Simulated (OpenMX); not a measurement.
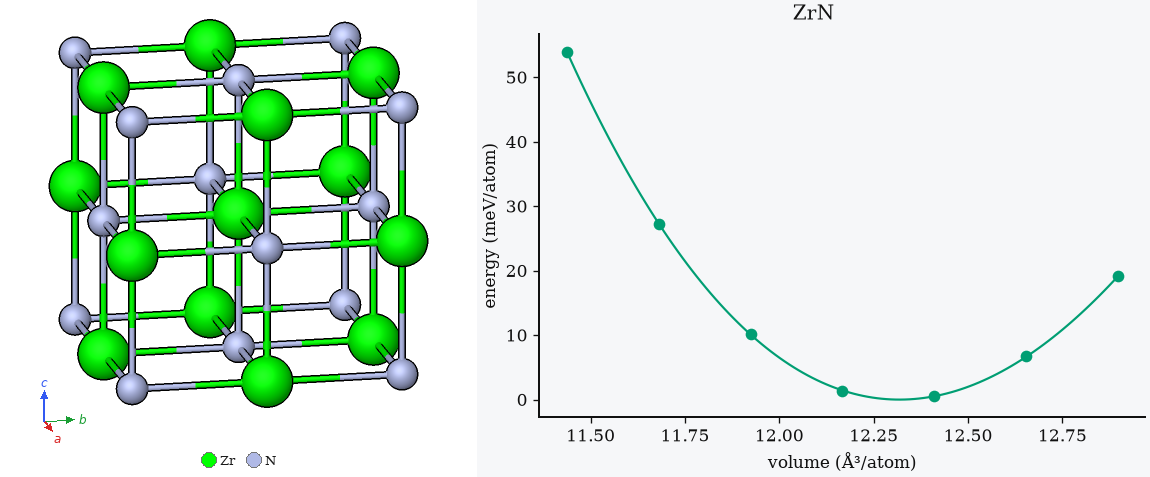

How it was computed, with OpenMX 3.8.5: DFT in numerical atomic orbitals with pseudopotentials, no spin polarisation; energies at scaled volumes of the given cell, shape and fractions fixed, counted from the fit's minimum, third-order Birch-Murnaghan fit. Level: PBE.

```
         setting                                                                                                                 value
          k mesh                                                                                                              11×11×11
     occupations                                                                                                           Fermi–Dirac
  smearing width                                                                                                               0.05 eV
      potentials                                                                                                   OpenMX 2013 PBE set
program settings  basis standard, basis files Zr Zr7.0-s3p2d2, basis files N N6.0-s2p2d1, grid cutoff 4761.99 eV, grid points 30-30-30
```

Cell as given: a = 3.253 Å, b = 3.253 Å, c = 3.253 Å, α = 60.00°, β = 60.00°, γ = 60.00°; 2 atoms.

Energy against volume for ZrN, space group Fm-3m (No. 225). The conventional cell is drawn beside the plot.

A third-order Birch–Murnaghan fit gives V0 = 12.32 Å³/atom, B0 = 243 GPa and B′ = 4.0. The energy is 53.90 meV/atom at volume 11.44 Å³/atom and 19.13 meV/atom at 12.90 Å³/atom; the lowest computed point is at volume 12.41 Å³/atom (0.50 meV/atom), in a single well.

Timing: 7 of the runs behind this (PBE single point; inputs of 2 atoms) took 1.9 to 3.1 min of wall time each (median 3 min), on one thread of Intel Xeon Platinum 8488C (Sapphire Rapids). Launch command: `openmx ZrN.dat -nt 1 > ZrN.std`. The hosts were shared, so the times are rough.
